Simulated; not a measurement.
Consider MgSe.

Space group Fm-3m; the calculation finds a residual pressure of about −2 GPa at this fixed cell.

```
Mg Se
1.0
     5.45100    0.00000    0.00000
     0.00000    5.45100    0.00000
     0.00000    0.00000    5.45100
Mg Se
4 4
Direct
  0.00000 0.00000 0.00000
  0.50000 0.50000 0.00000
  0.50000 0.00000 0.50000
  0.00000 0.50000 0.50000
  0.50000 0.00000 0.00000
  0.00000 0.50000 0.00000
  0.00000 0.00000 0.50000
  0.50000 0.50000 0.50000
```

These are results of DFT LDA, scalar-relativistic, plane waves, PAW, not measurements.

Which states lie at the band edges, or at the Fermi level if it is a metal?

It is gapped, with a Kohn–Sham gap of 1.7 eV on the k-point mesh. The top of the valence band: Se 4p (over 95 %) by Löwdin projection on a minimal orbital set; in space Se over 95 % and Mg little. The bottom of the conduction band: Mg 3s (90 %) by Löwdin projection on a minimal orbital set; in space Se about 70 % and Mg about 30 %. The two measures disagree here: the projection uses a minimal set of atomic orbitals, while the spatial cells share out diffuse density by volume.

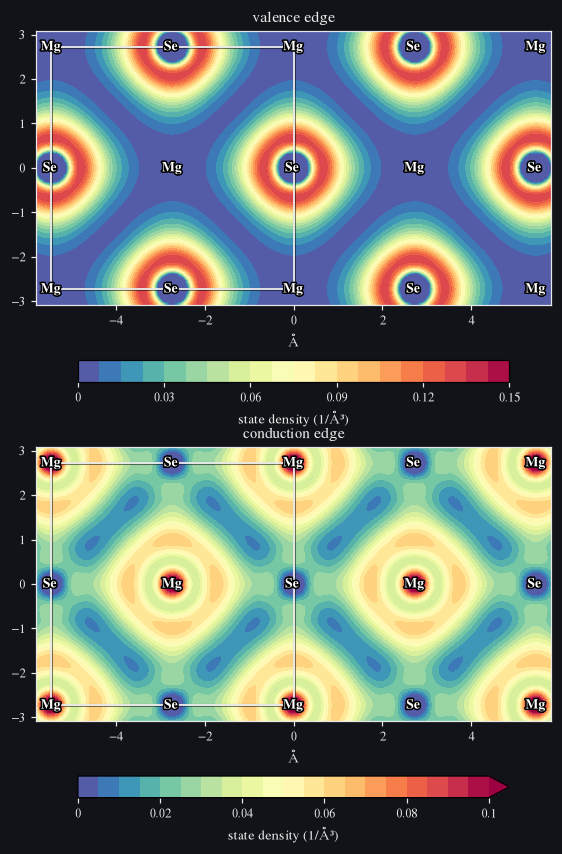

Computed densities of these states (windows −0.6 to 0.0 eV and +1.6 to +2.3 eV about the valence-band maximum) on the (010) plane of the conventional cell.

Core electrons are frozen (PAW), so the fields are smoothed inside the atomic spheres.

Of two timed runs behind this (inputs of 2 atoms), the shorter needed 4.1 s of wall time and the longer 17 s, on one thread of Arm Neoverse N1. Launch command: `dft run input.yaml --threads 1 --pin off --max-ram 2560MiB --backend cpu --events-out ev --progress --plain --runs-dir out`. The hosts were shared with other jobs. The program was a development build.
